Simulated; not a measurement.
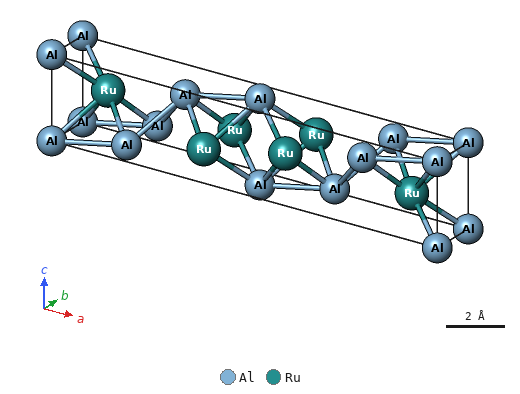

The input geometry (ball-and-stick view of the cell of the calculation, set on other vectors, seen slightly off an axis).

**Al3Ru2: geometry relaxation**

- system: Al3Ru2 (C2/m, 10 atoms in the cell)
- method: DFT r2SCAN, scalar-relativistic, plane waves, PAW

The structure derives from a Materials Project entry. The run did not end well. It belongs to a series of runs on one base structure; here: shear of c along a, cell held, atoms relaxed: +3.0 %.

The input
```yaml
crystal:
  lattice:
    - [3.0773144111, 0.0, 0.0]
    - [0.0, 3.0773144111, 0.0]
    - [0.4282295103, 0.0, 14.2743170105]
  atoms:
    - { symbol: Al, position: [0.0, 0.0, 0.0] }
    - { symbol: Al, position: [0.5, 0.5, 0.3061492638] }
    - { symbol: Al, position: [0.0, 0.0, 0.1938507362] }
    - { symbol: Al, position: [0.5, 0.5, 0.5] }
    - { symbol: Al, position: [0.0, 0.0, 0.8061492638] }
    - { symbol: Al, position: [0.5, 0.5, 0.6938507362] }
    - { symbol: Ru, position: [0.5, 0.5, 0.1059185308] }
    - { symbol: Ru, position: [0.0, 0.0, 0.3940814692] }
    - { symbol: Ru, position: [0.0, 0.0, 0.6059185308] }
    - { symbol: Ru, position: [0.5, 0.5, 0.8940814692] }
basis:
  ecutwfc: 500
kpoints:
  mp_grid: { grid: [12, 12, 4] }
hamiltonian:
  xc: r2scan
scf:
  occupations: { method: gaussian, width: 0.1 }
output:
  forces: true
  stress: true
  eigenvalues: true
relax:
  adjacent_minimum: "off"
  f_tol: 0.008
  max_steps: 40
```

Machine: 1 thread of Intel Xeon @ 2.90GHz (Ice Lake), 192 GiB of memory available, shared host.

Launch command:
```bash
dft run input.yaml --threads 1 --pin off --max-ram 2560MiB --backend cpu --events-out ev --progress --plain --runs-dir out
```

The program's output
```
Warning: output.stress: scf.convergence.dr2_threshold = 6.4e-8 eV (the default of a walk held to its f_tol) is looser than the 1e-9 eV advised for a printed stress (1e-10 eV for each atom of the cell: 10). What an SCF threshold leaves in a stress goes as its square root, and in the free energy as the threshold itself, and one threshold admits the most on a small cell: of the crystals measured, under no hybrid functional and no lock of the moments, on runs that ended without the residual-converged pass, on stresses that held no estimate of that error, the worst erred by over 100 MPa in a component at 1e-7 eV an atom and by under 5 at 1e-10. Every solve of this run answers to scf.convergence.dr2_threshold, and the tensor of one is reported: a single SCF on the reported geometry and on this run's grids (its basis.xc_grid and basis.ecutrho_ratio typed), with scf.convergence.dr2_threshold at 1e-9 eV or tighter, prints it and tightens no other solve. Else set scf.convergence.dr2_threshold to 1e-9 eV or tighter. The threshold is an SCF's pass mark: one that does not reach it within its budget of iterations ends unconverged, or closes short of it on a stop that the run arms, and scf.convergence.dr2_threshold's page says what that costs each kind of run
Engine: dft, x86_64-unknown-linux-gnu
Pseudopotentials: kind: paw
Pseudopotential: Al, paw, valence charge 3, recommended cutoff 500 eV (meta_gga), Al.paw
Pseudopotential: Ru, paw, valence charge 16, recommended cutoff 500 eV (meta_gga), Ru.paw
Functional definition: r2SCAN
  parameter k0 = 0.174
  parameter k1 = 0.065
  parameter a1 = 4.9479
  exchange = r2scan_x(k0 = k0, k1 = k1, a1 = a1)
  correlation = r2scan_c
Crystal: 10 atoms, lattice volume = 135.176 Å³
Basis set: ecut = 500 eV, 3455 PW (Γ), exchange–correlation on 96×96×432 points (64 copies of the dense FFT grid, shifted against one another)
Bands: 51, of which v1, the nominal top of the filled ones, is band 41 counted from 1 (40 counted from 0)
Symmetry: 8 space group operations
Space group: C2/m (ITA 12), of the structure as read, at distance tolerance 5.1e-5 Å
k-points: 182 of 576
Non-local potential: Al, projectors of the file, l = 0: 2, l = 1: 2, l = 2: 1
Non-local potential: Ru, projectors of the file, l = 0: 3, l = 1: 2, l = 2: 2, l = 3: 1
PAW form: soft (Blöchl's): semilocal exchange-correlation on the pseudo side does not see the compensation charge
PAW frozen core: Al, regenerated for the run's functional (the file was generated under x = pbe(κ = 0.804, μ = 0.2195149727645171), c = pbe(β = 0.06672455060314922))
PAW frozen core: Ru, regenerated for the run's functional (the file was generated under x = pbe(κ = 0.804, μ = 0.2195149727645171), c = pbe(β = 0.06672455060314922))
PAW one-centre angular grid: Al, 302 points (default); XC on 160 Gauss nodes
PAW one-centre angular grid: Ru, 590 points (default); XC on 160 Gauss nodes
Initial density: superposition of atomic densities (neutral atoms: chi_scale 0, normalization atom), corrected by the library's trained network
Initial wavefunctions: pseudopotential atomic-orbital guess
Functional: x = r2scan, c = r2scan; τ floored in thin density (d = 2e-4 eV/Å³)
SCF iter   1: F=—  HF=-26812.825016 eV  |F-HF|=—  |Δ(HF+E_count)|=         —  Δρ=8.26e-3  dr2=9.46e-2  dr2_τ=1.25e-1  ethr=1.77e-3  ⟨swp⟩=7.2  Hψ=36900  notcnv=0  defer=134
preconditioner: auto → Kerker (q_TF=auto, 2.510 Å⁻¹)  [metal: Δε(μ)=0.007 eV  Ē_g=6.813 eV  σ=0.100 eV  W_gap=0.04  n_scr=38 (ndim 8)  ℏωp=22.6 eV  f_vac=0.000  D(μ)=3.01/eV (n_scr^D=8)]
SCF iter   2: F=—  HF=-26812.912416 eV  |F-HF|=—  |Δ(HF+E_count)|=   8.74e-2  Δρ=5.33e-3  dr2=3.53e-2  dr2_τ=1.54e-3  ethr=1.15e-4  ⟨swp⟩=2.1  Hψ=15475  notcnv=0  defer=815
SCF iter   3: F=—  HF=-26812.905281 eV  |F-HF|=—  |Δ(HF+E_count)|=   7.13e-3  Δρ=1.49e-3  dr2=5.13e-3  dr2_τ=8.09e-4  ethr=4.30e-5  ⟨swp⟩=2.2  Hψ=15310  notcnv=0  defer=815
SCF iter   4: F=—  HF=-26812.904213 eV  |F-HF|=—  |Δ(HF+E_count)|=   1.07e-3  Δρ=4.60e-4  dr2=2.32e-4  dr2_τ=1.77e-5  ethr=6.26e-6  ⟨swp⟩=2.0  Hψ=12343  notcnv=0  defer=815
SCF iter   5: F=—  HF=-26812.904175 eV  |F-HF|=—  |Δ(HF+E_count)|=   3.79e-5  Δρ=1.11e-4  dr2=2.36e-5  dr2_τ=8.65e-7  ethr=2.82e-7  ⟨swp⟩=2.4  Hψ=13863  notcnv=0  defer=815
SCF iter   6: F=—  HF=-26812.904169 eV  |F-HF|=—  |Δ(HF+E_count)|=   6.14e-6  Δρ=3.46e-5  dr2=1.87e-6  dr2_τ=6.69e-8  ethr=2.88e-8  ⟨swp⟩=2.4  Hψ=13179  notcnv=0  defer=815
SCF iter   7: F=-26812.904169 eV  HF=-26812.904169 eV  |F-HF|=7.97e-9  |Δ(HF+E_count)|=   2.48e-7  Δρ=5.14e-6  dr2=3.18e-8  dr2_τ=1.25e-9  ethr=1.95e-9  ⟨swp⟩=10.5  Hψ=40746  notcnv=0
SCF 1 converged in 7 iterations: F = -26812.904169 eV  dr2 = 3.18e-8
  greatest PAW one-centre occupation: 0.998 electrons in one spin orbital (limit 2), on the Ru atom at site 9 (counted from 0), in its partial waves of l = 1
relax step   1: F+E_penalty+E_count = -26812.90416902 eV  Δ(F+E_penalty+E_count) = +0.000e0 eV  max|allowed force component| = 1.850e-1 eV/Å  Δτ_max = 0.0000 Å  (7 SCF iters, dr2 threshold 1.60e-6 eV, accepted)
Initial density: handed on by an earlier stage of this run
Initial wavefunctions: those handed on with the density
iter 1 solved again at ethr=5.29e-6 eV; its pass at ethr=3.10e-3 eV (dr2=4.34e-3 eV) is discarded
SCF iter   1: F=—  HF=-26812.840075 eV  |F-HF|=—  |Δ(HF+E_count)|=         —  Δρ=3.38e-3  dr2=4.35e-3  dr2_τ=1.48e-1  ethr=5.29e-6  ⟨swp⟩=2.0  Hψ=25136  notcnv=0  defer=838
preconditioner: auto → Kerker (q_TF=auto, 2.510 Å⁻¹)  [metal: Δε(μ)=0.026 eV  Ē_g=6.804 eV  σ=0.100 eV  W_gap=0.15  n_scr=38 (ndim 8)  ℏωp=22.6 eV  f_vac=0.000  D(μ)=2.84/eV (n_scr^D=8)]
SCF iter   2: F=—  HF=-26812.910195 eV  |F-HF|=—  |Δ(HF+E_count)|=   7.01e-2  Δρ=1.93e-3  dr2=1.47e-3  dr2_τ=1.18e-4  ethr=5.29e-6  ⟨swp⟩=2.0  Hψ=15931  notcnv=0  defer=838
SCF iter   3: F=—  HF=-26812.910728 eV  |F-HF|=—  |Δ(HF+E_count)|=   5.33e-4  Δρ=6.09e-4  dr2=2.26e-4  dr2_τ=3.16e-5  ethr=1.80e-6  ⟨swp⟩=2.1  Hψ=15057  notcnv=0  defer=838
SCF iter   4: F=—  HF=-26812.910802 eV  |F-HF|=—  |Δ(HF+E_count)|=   7.44e-5  Δρ=7.73e-5  dr2=9.90e-6  dr2_τ=3.08e-7  ethr=2.76e-7  ⟨swp⟩=2.8  Hψ=15981  notcnv=0  defer=838
SCF iter   5: F=-26812.910801 eV  HF=-26812.910801 eV  |F-HF|=2.82e-7  |Δ(HF+E_count)|=   1.18e-6  Δρ=2.35e-5  dr2=5.34e-7  dr2_τ=8.09e-8  ethr=2.61e-9  ⟨swp⟩=10.5  Hψ=41540  notcnv=0
SCF 2 converged in 5 iterations: F = -26812.910801 eV  dr2 = 5.34e-7
relax step   2: F+E_penalty+E_count = -26812.91080064 eV  Δ(F+E_penalty+E_count) = -6.632e-3 eV  max|allowed force component| = 5.137e-2 eV/Å  Δτ_max = 0.0171 Å  (5 SCF iters, dr2 threshold 2.14e-6 eV, accepted)
SCF iter   1: F=—  HF=-26812.910152 eV  |F-HF|=—  |Δ(HF+E_count)|=         —  Δρ=4.64e-4  dr2=2.32e-4  dr2_τ=2.39e-3  ethr=1.51e-6  ⟨swp⟩=2.0  Hψ=16837  notcnv=0  defer=100
preconditioner: auto → Kerker (q_TF=auto, 2.510 Å⁻¹)  [metal: Δε(μ)=0.026 eV  Ē_g=6.804 eV  σ=0.100 eV  W_gap=0.14  n_scr=38 (ndim 8)  ℏωp=22.6 eV  f_vac=0.000  D(μ)=2.84/eV (n_scr^D=8)]
SCF iter   2: F=—  HF=-26812.911257 eV  |F-HF|=—  |Δ(HF+E_count)|=   1.11e-3  Δρ=2.46e-4  dr2=6.73e-5  dr2_τ=2.16e-6  ethr=2.83e-7  ⟨swp⟩=2.0  Hψ=18180  notcnv=0  defer=94
SCF iter   3: F=—  HF=-26812.911256 eV  |F-HF|=—  |Δ(HF+E_count)|=   9.22e-7  Δρ=6.34e-5  dr2=1.21e-5  dr2_τ=5.31e-7  ethr=8.21e-8  ⟨swp⟩=1.6  Hψ=10599  notcnv=0  defer=94
SCF iter   4: F=—  HF=-26812.911255 eV  |F-HF|=—  |Δ(HF+E_count)|=   1.64e-6  Δρ=2.44e-5  dr2=5.99e-7  dr2_τ=2.77e-8  ethr=1.47e-8  ⟨swp⟩=2.1  Hψ=12091  notcnv=0  defer=94
SCF iter   5: F=-26812.911254 eV  HF=-26812.911254 eV  |F-HF|=5.51e-8  |Δ(HF+E_count)|=   1.54e-8  Δρ=6.01e-6  dr2=7.36e-8  dr2_τ=1.04e-8  ethr=2.01e-10  ⟨swp⟩=8.8  Hψ=39036  notcnv=0
SCF 3 converged in 5 iterations: F = -26812.911254 eV  dr2 = 7.36e-8
relax step   3: F+E_penalty+E_count = -26812.91125444 eV  Δ(F+E_penalty+E_count) = -4.538e-4 eV  max|allowed force component| = 1.594e-2 eV/Å  Δτ_max = 0.0022 Å  (5 SCF iters, dr2 threshold 1.65e-7 eV, accepted)
SCF iter   1: F=—  HF=-26812.911010 eV  |F-HF|=—  |Δ(HF+E_count)|=         —  Δρ=2.17e-4  dr2=3.13e-5  dr2_τ=5.10e-4  ethr=1.91e-6  ⟨swp⟩=2.0  Hψ=16747  notcnv=0  defer=59
preconditioner: auto → Kerker (q_TF=auto, 2.510 Å⁻¹)  [metal: Δε(μ)=0.025 eV  Ē_g=6.805 eV  σ=0.100 eV  W_gap=0.14  n_scr=38 (ndim 8)  ℏωp=22.6 eV  f_vac=0.000  D(μ)=2.85/eV (n_scr^D=8)]
SCF iter   2: F=—  HF=-26812.911269 eV  |F-HF|=—  |Δ(HF+E_count)|=   2.59e-4  Δρ=1.35e-4  dr2=1.43e-5  dr2_τ=6.30e-7  ethr=3.82e-8  ⟨swp⟩=2.0  Hψ=18214  notcnv=0  defer=59
```

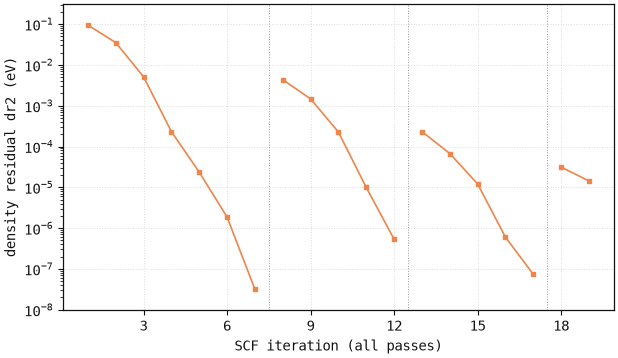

Convergence of the self-consistent field: density residual dr2 against the SCF iteration. Dotted lines part the SCF passes that the log prints in full.

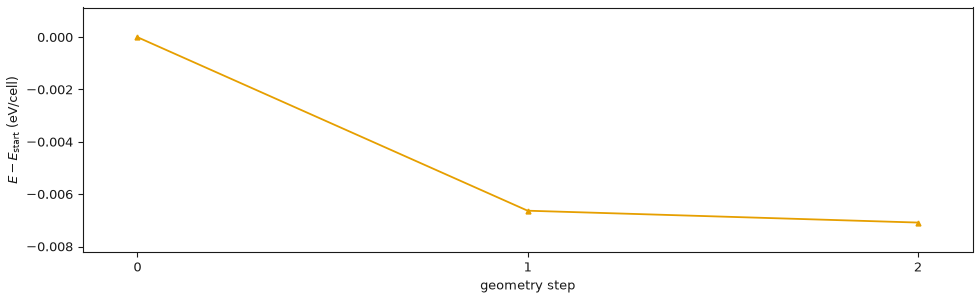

Progress of the relaxation, step by step (the first geometry is step 0 here and step 1 in the log).

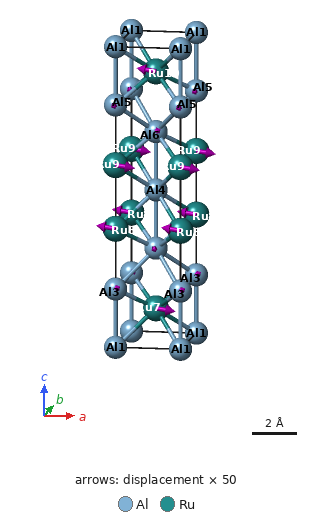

The starting structure with the displacements as pink arrows, magnified 50 times (ball-and-stick view of the cell of the calculation, seen slightly off an axis). The run was cut off at its time limit before it had confirmed the relaxation, so the last structure need not be the relaxed one. The largest moves, 0.019 Å, are those of Ru7, Ru8, Ru9 and Ru10. By element the largest moves are Ru 0.019 Å, Al 0.005 Å. The cell doesn't change. Among the contacts that change: Al1–Ru10 2.624 → 2.612 Å, Al2–Ru8 2.489 → 2.500 Å, Al2–Al3 2.730 → 2.722 Å. The space group stays C2/m (No. 12). Over 2 geometry steps the energy falls by 7.1 meV per cell of the calculation. The largest force component goes from 0.19 to 0.016 eV/Å. (Atoms are counted from 1 in the order of the input.)

```
Step cancelled. What follows is not a result of the run: it is the report of the last solve that finished, which converged after 5 SCF iterations.
Free energy (F): -26812.911254 eV
Harris-Foulkes:  -26812.911254 eV  (|F-HF|=5.51e-8)
Internal energy: -26812.897003 eV  (E = F + TS)
E sigma→0 (E₀):  -26812.904129 eV
Entropy (-TS):   -0.014252 eV (-1.425 meV/atom)
Fermi energy:    14.682728 eV
--- Per-component energies (eV) ---
  E_band       = -596.652232
  E_kinetic    = 2224.532507
  E_local      = -8165.107558  (includes V_loc(G=0)·N_el)
  E_nonlocal   = 1433.454687
  E_hartree    = 3019.198993
  E_xc         = -968.199422
  E_vxc        = -1272.298753  (∫ρ·V_xc dr)
  E_paw        = -16759.203579  (= ΣΔE_a)
  E_vpaw       = -940.709102  (= ΣTr[D̂ρ^β])
  E_aug_tail   = 0.000356  (compensation charges beyond the density's cutoff)
  E_vtau       = 85.052723  (kinetic-family band-sum trace: ∫τ·v_τ [+ j·A + Jᵃ·Aᵃ] dr)
  E_ewald      = -7595.968516
  E_core_change = -1.604471  (= ΣΔE_core)
  E_smearing   = -0.014252  (= −TS)
  E_closure    = 0.000000  (closes the sum)
  Σ components = -26812.911254   (vs F -26812.911254, Δ=0.00e0)
--- Forces (eV/Å), atoms counted from 1 ---
  atom   1  Al    -0.00000000     0.00000000     0.00000000
  atom   2  Al     0.01594395    -0.00000000    -0.00069011
  atom   3  Al    -0.01594395     0.00000000     0.00069011
  atom   4  Al    -0.00000000    -0.00000000     0.00000000
  atom   5  Al     0.01594395    -0.00000000    -0.00069011
  atom   6  Al    -0.01594395     0.00000000     0.00069011
  atom   7  Ru     0.00543713    -0.00000000    -0.00224647
  atom   8  Ru    -0.00543713     0.00000000     0.00224647
  atom   9  Ru     0.00543713    -0.00000000    -0.00224647
  atom  10  Ru    -0.00543713     0.00000000     0.00224647
  max |Σ_I F_I| component: 8.67e-19 eV/Å
--- Band table (eV; the first three rows and the last of 182) ---
  k-point 0: bands = ["-59.3533", "-59.3532", "-59.3457", "-59.3457", "-28.6456", "-28.6435", "-28.5810", "-28.5807", "-28.5773", "-28.5772", "-28.5684", "-28.5683", "-28.5668", "-28.5667", "-28.5390", "-28.5372", "3.7684", "4.2557", "5.1373", "6.8867", "7.1214", "9.0884", "10.4714", "10.8385", "11.0258", "11.1308", "11.4110", "11.5359", "12.6708", "12.9460", "12.9631", "13.0804", "13.1723", "13.2268", "13.7088", "13.7123", "14.0471", "14.0581", "14.3477", "14.3730", "14.4642", "14.4814", "17.2447", "18.3455", "19.3186", "19.3324", "19.6332", "20.4609", "20.4755", "20.5535", "21.0274"]
  k-point 1: bands = ["-59.3533", "-59.3532", "-59.3457", "-59.3457", "-28.6453", "-28.6438", "-28.5810", "-28.5807", "-28.5773", "-28.5772", "-28.5684", "-28.5683", "-28.5668", "-28.5667", "-28.5387", "-28.5374", "3.8154", "4.1389", "5.3434", "6.3606", "7.6768", "8.8519", "10.5647", "10.8073", "11.0378", "11.1103", "11.4344", "11.5209", "12.7410", "12.9704", "12.9905", "13.0279", "13.1251", "13.1743", "13.7721", "13.7761", "14.0062", "14.0152", "14.3506", "14.3681", "14.4672", "14.4792", "17.3311", "18.0281", "19.4198", "19.4320", "20.0270", "20.1251", "20.2310", "20.6119", "20.9548"]
  k-point 2: bands = ["-59.3533", "-59.3533", "-59.3457", "-59.3457", "-28.6446", "-28.6446", "-28.5809", "-28.5809", "-28.5772", "-28.5772", "-28.5683", "-28.5683", "-28.5668", "-28.5668", "-28.5381", "-28.5381", "3.9497", "3.9497", "5.7972", "5.7972", "8.3161", "8.3161", "10.7119", "10.7119", "11.0702", "11.0702", "11.4815", "11.4815", "12.8951", "12.8951", "13.0378", "13.0378", "13.0697", "13.0697", "13.8988", "13.8988", "13.9046", "13.9046", "14.3584", "14.3584", "14.4736", "14.4736", "17.5986", "17.5986", "19.7058", "19.7058", "19.7118", "19.7118", "20.7682", "20.7682", "21.0017"]
  k-point 181: bands = ["-59.3293", "-59.3293", "-59.3219", "-59.3219", "-28.7281", "-28.7281", "-28.7281", "-28.7281", "-28.7170", "-28.7170", "-28.7169", "-28.7169", "-28.6043", "-28.6043", "-28.5090", "-28.5090", "8.2049", "8.2049", "8.8731", "8.8731", "9.8597", "9.8597", "9.8629", "9.8629", "11.1115", "11.1115", "11.1156", "11.1156", "11.7191", "11.7191", "12.7658", "12.7658", "13.2290", "13.2290", "13.2458", "13.2458", "15.4669", "15.4669", "15.9470", "15.9470", "15.9944", "15.9944", "16.0430", "16.0430", "16.1223", "16.1223", "16.8198", "16.8198", "18.8326", "18.8326", "19.2324"]
End of that report.
Error: SIGTERM received: cancelled by the caller after 2 completed SCF iterations
```

Trajectory as extended XYZ (Å, eV, eV/Å), 3 frames, from step=1 to step=3
```
10
Lattice="3.0773 0.0000 0.0000 0.0000 3.0773 0.0000 0.4282 0.0000 14.2743" Properties=species:S:1:pos:R:3:forces:R:3 step=1 energy=-26812.90417
Al    0.0000    0.0000    0.0000    0.0000   0.0000   0.0000
Al    1.6698    1.5387    4.3701    0.0555   0.0000  -0.0579
Al    0.0830    0.0000    2.7671   -0.0555   0.0000   0.0579
Al    1.7528    1.5387    7.1372    0.0000   0.0000   0.0000
Al    0.3452    0.0000   11.5072    0.0555   0.0000  -0.0579
Al    1.8358    1.5387    9.9042   -0.0555   0.0000   0.0579
Ru    1.5840    1.5387    1.5119    0.1850   0.0000  -0.0759
Ru    0.1688    0.0000    5.6252   -0.1850   0.0000   0.0759
Ru    0.2595    0.0000    8.6491    0.1850   0.0000  -0.0759
Ru    1.9215    1.5387   12.7624   -0.1850   0.0000   0.0759
10
Lattice="3.0773 0.0000 0.0000 0.0000 3.0773 0.0000 0.4282 0.0000 14.2743" Properties=species:S:1:pos:R:3:forces:R:3 step=2 energy=-26812.91080
Al    0.0000    0.0000    0.0000    0.0000   0.0000   0.0000
Al    1.6632    1.5387    4.3683    0.0514   0.0000  -0.0064
Al    0.0895    0.0000    2.7689   -0.0514   0.0000   0.0064
Al    1.7528    1.5387    7.1372    0.0000   0.0000   0.0000
Al    0.3387    0.0000   11.5054    0.0514   0.0000  -0.0064
Al    1.8423    1.5387    9.9061   -0.0514   0.0000   0.0064
Ru    1.6007    1.5387    1.5080    0.0336   0.0000   0.0106
Ru    0.1521    0.0000    5.6291   -0.0336   0.0000  -0.0106
Ru    0.2761    0.0000    8.6452    0.0336   0.0000   0.0106
Ru    1.9049    1.5387   12.7663   -0.0336   0.0000  -0.0106
10
Lattice="3.0773 0.0000 0.0000 0.0000 3.0773 0.0000 0.4282 0.0000 14.2743" Properties=species:S:1:pos:R:3:forces:R:3 step=3 energy=-26812.91125
Al    0.0000    0.0000    0.0000    0.0000   0.0000   0.0000
Al    1.6654    1.5387    4.3676    0.0159   0.0000  -0.0007
Al    0.0874    0.0000    2.7696   -0.0159   0.0000   0.0007
Al    1.7528    1.5387    7.1372    0.0000   0.0000   0.0000
Al    0.3408    0.0000   11.5047    0.0159   0.0000  -0.0007
Al    1.8402    1.5387    9.9067   -0.0159   0.0000   0.0007
Ru    1.6024    1.5387    1.5093    0.0054   0.0000  -0.0022
Ru    0.1503    0.0000    5.6279   -0.0054   0.0000   0.0022
Ru    0.2779    0.0000    8.6465    0.0054   0.0000  -0.0022
Ru    1.9031    1.5387   12.7650   -0.0054   0.0000   0.0022
```

Outcome

```json
{"quantity": "outcome", "value": "stopped at the time limit"}
{"quantity": "space group (tolerance 0.01 Å)", "value": "C2/m (12)"}
{"quantity": "final cell", "value": "a = 3.077 Å, b = 3.077 Å, c = 14.281 Å, α = 90.00°, β = 88.28°, γ = 90.00°"}
{"quantity": "wall time", "value": "6.2 min"}
{"quantity": "peak memory", "value": "1.4 GiB"}
```

The run was cut off by its time limit, so the output is incomplete. Warnings of the run: the SCF threshold is looser than advised for the printed stress.
